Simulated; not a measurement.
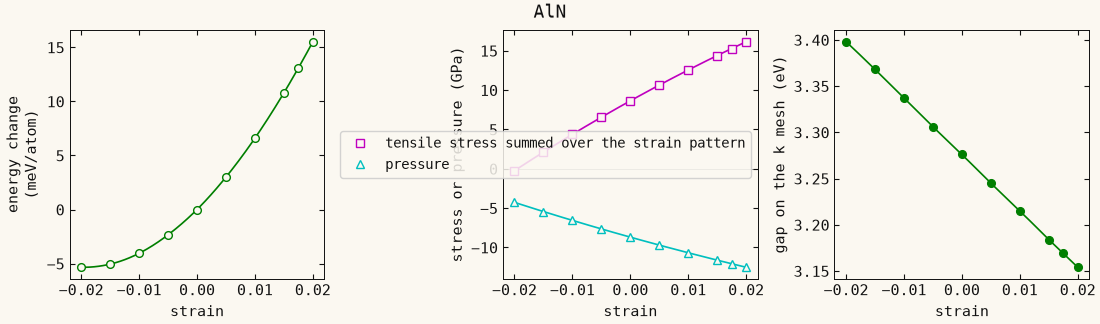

Caption: Energy change, tensile stress summed over the strain pattern, pressure and gap on the k mesh against strain for AlN, space group P6_3/mmc (No. 194).

The energy falls towards negative values, so the start isn't a stationary minimum along this path. The energy change rises from −5.34 meV/atom at strain −0.0200 to 15.52 meV/atom at 0.0200. The tensile stress summed over the strain pattern rises from −0.2 GPa at strain −0.0200 to 16.1 GPa at 0.0200, and changes sign near −0.0195. The pressure falls from −4.274 GPa at strain −0.0200 to −12.521 GPa at 0.0200. The gap on the k mesh stays open and runs from 3.398 eV at strain −0.0200 to 3.154 eV at 0.0200.

Computed with an electronic-structure code: homogeneous strain of a crystal along one Voigt pattern with engineering shear, fractional coordinates fixed, by plane-wave density functional theory with PAW datasets, free energies less that of the undisturbed cell, pressure positive in compression; scalar-relativistic. Level: LDA, no spin polarisation.

wave cutoff 420 eV; k mesh 9×9×6; occupations Gaussian; smearing width 0.05 eV; k shift (0, 0, 0) (mesh steps); start as given; strain pattern (1, 0, 0, 0, 0, 0) (xx yy zz yz xz xy with engineering shear).

Starting cell:
```
CELL_PARAMETERS angstrom
3.31212 0.00000 0.00000
-1.65606 2.86838 0.00000
0.00000 0.00000 4.18756
ATOMIC_POSITIONS crystal
Al 0.33333 0.66667 0.75000
Al 0.66667 0.33333 0.25000
N 0.33333 0.66667 0.25000
N 0.66667 0.33333 0.75000
```

Keep in mind: odd k mesh can miss points on the zone edge; reference crystal is not relaxed.

Cost: 10 of the runs behind this (LDA single point; inputs of 4 atoms) took 1.6 to 3.4 s of wall time each (median 2.7 s), on one thread (processor not recorded). The program was a development build.
